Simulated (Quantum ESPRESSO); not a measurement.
# Energy of NiSe along an even scaling of the cell

System: NiSe (4 atoms in the cell).
Method: Kohn-Sham DFT of a periodic cell, PBE, PseudoDojo 0.4.1 SR PBE standard, spin-polarised (Quantum ESPRESSO 7.5).

The 7 runs differ only in the geometry, by an even scaling of the cell at fixed fractional positions. The structure derives from an entry of the Crystallography Open Database.

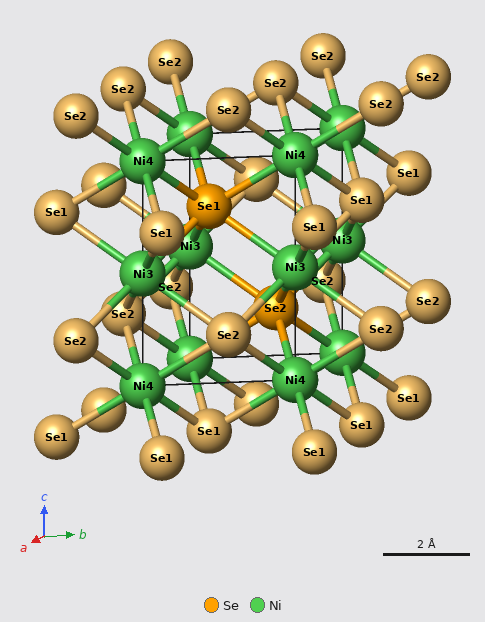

Figure 1. The structure of run 4 (ball-and-stick view of the cell of the calculation, seen slightly off an axis; neighbours outside the cell are drawn fainter; atoms are numbered from 1 in the order of the input). An atom can appear more than once, as a periodic image.

## Input of run 4
```
&CONTROL
  calculation = 'scf'
  prefix = 'pwscf'
  outdir = './tmp'
  pseudo_dir = './pseudo'
  tprnfor = .true.
  tstress = .true.
  disk_io = 'nowf'
/
&SYSTEM
  ibrav = 0
  nat = 4
  ntyp = 2
  ecutwfc = 98
  nbnd = 48
  occupations = 'smearing'
  smearing = 'fd'
  degauss = 0.00367493
  nspin = 2
  starting_magnetization(1) = 0
  starting_magnetization(2) = 0.0556
/
&ELECTRONS
  conv_thr = 8d-10
  electron_maxstep = 120
  mixing_beta = 0.3
/
ATOMIC_SPECIES
Se    78.9710 Se.upf
Ni    58.6934 Ni.upf
CELL_PARAMETERS angstrom
   3.6613000000    0.0000000000    0.0000000000
  -1.8306500000    3.1707788109    0.0000000000
   0.0000000000    0.0000000000    5.3562000000
ATOMIC_POSITIONS crystal
Se     0.6666666667    0.3333333333    0.7500000000
Se     0.3333333333    0.6666666667    0.2500000000
Ni     0.0000000000    0.0000000000    0.5000000000
Ni     0.0000000000    0.0000000000    0.0000000000
K_POINTS automatic
4 4 3 0 0 0
```

Command:
```bash
OMP_NUM_THREADS=1 pw.x -in pw.in > pw.out
```

Run 3 differs from it as follows:
```diff
-   3.6613000000    0.0000000000    0.0000000000
-  -1.8306500000    3.1707788109    0.0000000000
-   0.0000000000    0.0000000000    5.3562000000
+   3.6367267764    0.0000000000    0.0000000000
+  -1.8183633882    3.1494977750    0.0000000000
+   0.0000000000    0.0000000000    5.3202512658
```

## Results, with one run withheld

```csv
run,volume per atom (Å³),"free energy per atom, from the lowest run given (meV)",pressure (GPa)
1,14.613,22.14,8.21
2,14.923,9.25,5.09
3,15.234,?,?
4,15.545,0.00,−0.16
5,15.856,2.45,−2.36
6,16.167,8.94,−4.31
7,16.478,19.01,−6.07
```

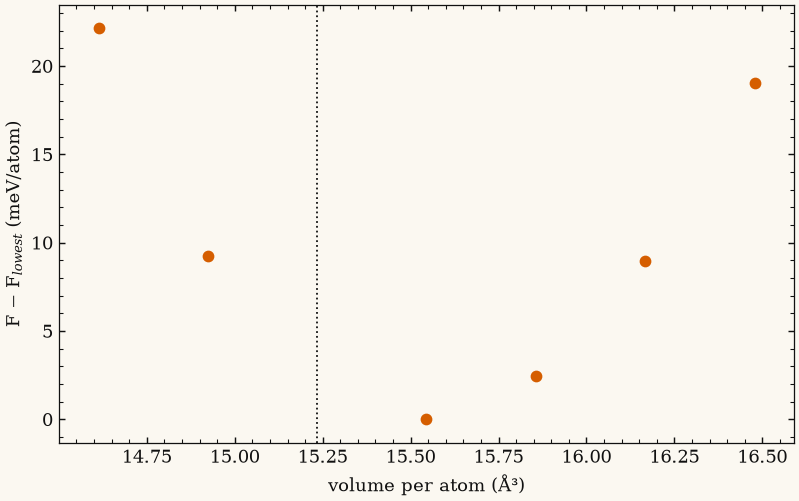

Figure 2. Free energy per atom of the runs given; the dotted line marks run 3.

Fit the runs given and predict run 3.

A cubic polynomial in V^(−2/3) (the Birch–Murnaghan form), fitted to the 6 runs given, misses them by at most 0.01 meV per atom. With x = V^(−2/3) − 0.16035 Å⁻², it reads F = 0.039335 − 327.67 x + 4.9422e+05 x² + 1.4165e+06 x³ (meV per atom). At run 3 it gives 2.07 meV per atom, and the run itself gives 2.08. The slope of the fit gives a pressure −dF/dV of 2.33 GPa there, and the run prints 2.32 GPa. The fit has its minimum at 15.526 Å³ per atom, where V d²F/dV² gives 117 GPa. Cell shape and fractional positions are held, so this is the stiffness under even scaling; the relaxed bulk modulus wasn't computed.

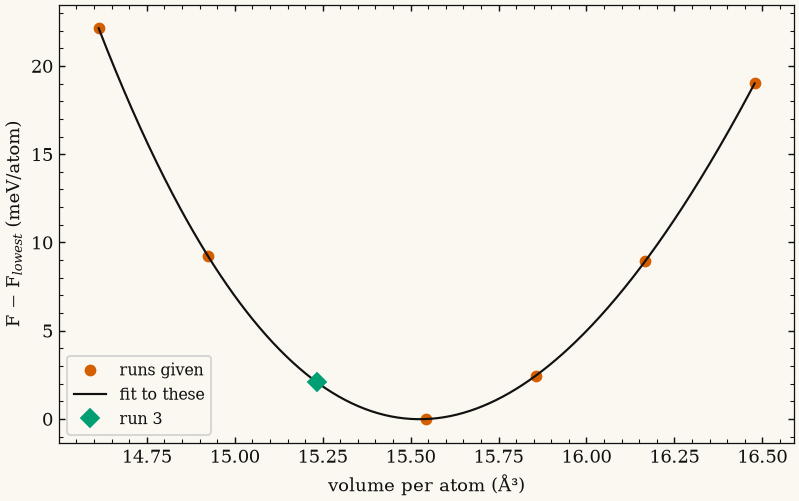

Figure 3. The fit and the withheld run.

## Some lines of the output (run 3)
```
[...]
     total energy              =   -1156.17250604 Ry
     total energy              =   -1156.17290630 Ry
     total energy              =   -1156.17288385 Ry
     total energy              =   -1156.17293410 Ry
     total energy              =   -1156.17294190 Ry
     total energy              =   -1156.17294310 Ry
     total energy              =   -1156.17294338 Ry
     total energy              =   -1156.17294343 Ry
     total energy              =   -1156.17294344 Ry
     the Fermi energy is    15.0437 ev
!    total energy              =   -1156.17294344 Ry
     The total energy is F=E-TS. E is the sum of the following terms:
     Computing stress (Cartesian axis) and pressure
          total   stress  (Ry/bohr**3)                   (kbar)     P=       23.24
```

Notes: Points of doubt noted for this run: coarse mesh. The k-point mesh is coarse for a cell of this size, so the results may not be converged.

Time and hardware: 7 timed runs behind this (PBE single point; inputs of 4 atoms) took 87 s to 1.8 min of wall time each (median 91 s), on one thread of Intel Xeon at 2.6 GHz (Ice Lake). The hosts were shared, so the times are rough.
